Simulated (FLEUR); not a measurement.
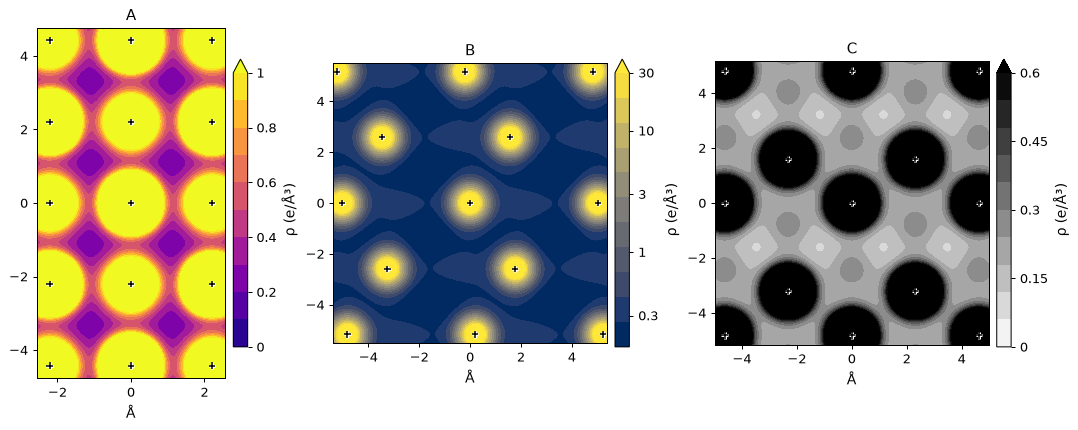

The electron density of 3 systems, each on a plane through atoms (crosses mark nuclei in the plane).

The calculation used Kohn-Sham DFT of a periodic cell, PBEsol, all-electron in FLEUR.

System 1: TaN, the (100) plane of the conventional cell. Space group Fm-3m; a cell that goes back to a database of computed crystals (as listed there, or changed since), not necessarily the ambient phase.

```
CELL_PARAMETERS angstrom
4.42265 0.00000 0.00000
0.00000 4.42265 0.00000
0.00000 0.00000 4.42265
ATOMIC_POSITIONS crystal
Ta 0.50000 0.00000 0.00000
Ta 0.00000 0.50000 0.00000
Ta 0.00000 0.00000 0.50000
Ta 0.50000 0.50000 0.50000
N 0.00000 0.00000 0.00000
N 0.50000 0.50000 0.00000
N 0.50000 0.00000 0.50000
N 0.00000 0.50000 0.50000
```

System 2: Pd, the (110) plane of the conventional cell. Space group P6₃/mmc; a cell that goes back to a database of computed crystals (as listed there, or changed since), not necessarily the ambient phase.

```
Pd
1.0
     2.78367    0.00000    0.00000
    -1.39183    2.41072    0.00000
     0.00000    0.00000    4.62889
Pd
2
Direct
  0.33333 0.66667 0.25000
  0.66667 0.33333 0.75000
```

System 3: Ta, the (010) plane of the conventional cell. Space group C2/m; a structure from a database of computed crystals, not necessarily the ambient phase; changed on purpose from its base cell (strain component 4 = 0.04).

### Match each panel to its system.

Panel A is system 1, TaN: the plane holds Ta and N. Ta–N (2.21 Å): ρ is about 0.55 e/Å³ halfway. Panel B is system 3, Ta: the plane holds Ta. Ta–Ta (3.02 Å): the density is about 0.26 e/Å³ at the midpoint. Panel C is system 2, Pd: the plane holds Pd.

Wall times with 2 atoms in the input: PBEsol band structure, 36 s; PBEsol single point (2 runs), 51 s to 3.1 min each. They ran on one thread of Arm Neoverse V1 or Arm Neoverse V2. Launch command of the longest: `inpgen -f crystal.txt -profile fastHighL; fleur_MPI`. The times give a sense of scale, and aren't a controlled comparison. The hosts were shared, so the times are rough.
